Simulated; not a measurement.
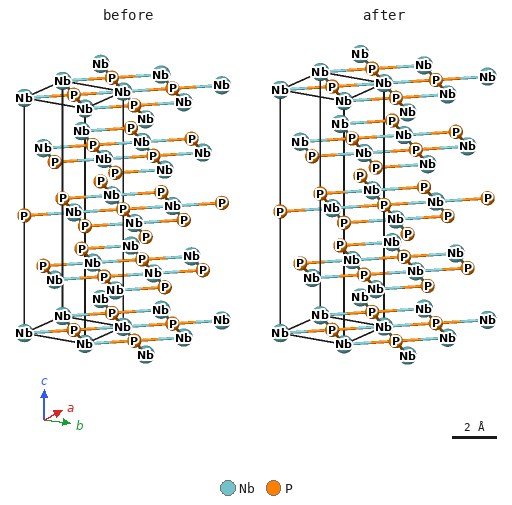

Left: a symmetric starting cell of NbP. Right: the same structure after one change, at the same scale. Style: ball-and-stick. Shown: the conventional cell (2 times the calculation's cell), repeated 2 × 2 × 1 with one cell outlined, from a free direction. Lengths and directions refer to the drawn axes.

These are results of DFT PBEsol, scalar-relativistic, plane waves, PAW, not measurements. Set-up: plane-wave cutoff 420 eV; k-point mesh 18 × 18 × 18; occupations gaussian; smearing width 0.1 eV; no spin polarisation.

**Which change leads from the left to the right?**

The cell is strained by +3.4 % along c and +4.9 % across it (volume +13.8 %), the atoms keeping their fractional coordinates. No relaxation follows. The starting cell wasn't computed here and needn't be at equilibrium, so the pressure needn't be due to the change alone.

**How do the computed properties respond?**

The pressure is −9.9 GPa (not all of it need come from the change, since the unchanged cell can be under pressure at this level too). The principal stresses (compression positive) are −18.3 GPa along c and −5.7 GPa across it. All forces vanish by symmetry. Near-neighbour distances before and after: Nb–P 2.351 → 2.467 Å. The space group stays I4_1/amd (No. 141).

The PBEsol single point behind this (4 atoms in its input) needed 39 s on one thread (processor not recorded). The program was a development build.
